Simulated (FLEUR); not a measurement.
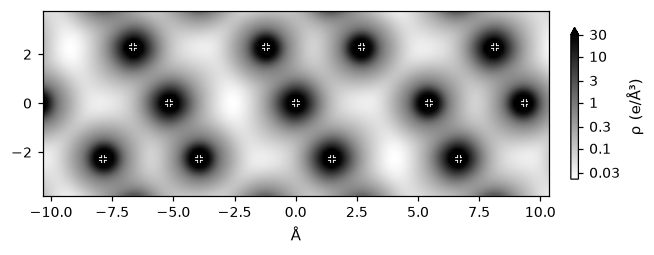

The total electron density on a plane through atoms (crosses mark nuclei in the plane).

All numbers below come from FLEUR, Kohn-Sham DFT of a periodic cell, PBEsol, all-electron.

Candidates:
A. SnSe2, a = 3.81 Å, b = 3.81 Å, c = 6.14 Å, α = 90.00°, β = 90.00°, γ = 120.00°. Space group P-3m1; not relaxed (largest force 0.6 eV/Å).
B. AlRh, a = 2.98 Å, b = 2.98 Å, c = 2.98 Å, α = 90.00°, β = 90.00°, γ = 90.00°. Space group Pm-3m; a cell that goes back to a database of computed crystals (as listed there, or changed since), not necessarily the ambient phase.
C. TePt, a = 3.96 Å, b = 3.96 Å, c = 19.98 Å, α = 90.00°, β = 90.00°, γ = 120.00°. Space group R-3m.

**Which system is this?**

Candidate C: TePt on the (110) plane of the conventional cell, which holds Pt and Te. Te–Pt (2.59 Å): ρ is about 0.56 e/Å³ halfway.

Timing: 3 timed runs behind this (PBEsol single point; inputs of 2 to 4 atoms) took 60 s to 36 min of wall time each, on 1 to 4 threads or MPI ranks of various Arm Neoverse and Intel Xeon processors. The hosts were shared with other jobs, which can slow a run.
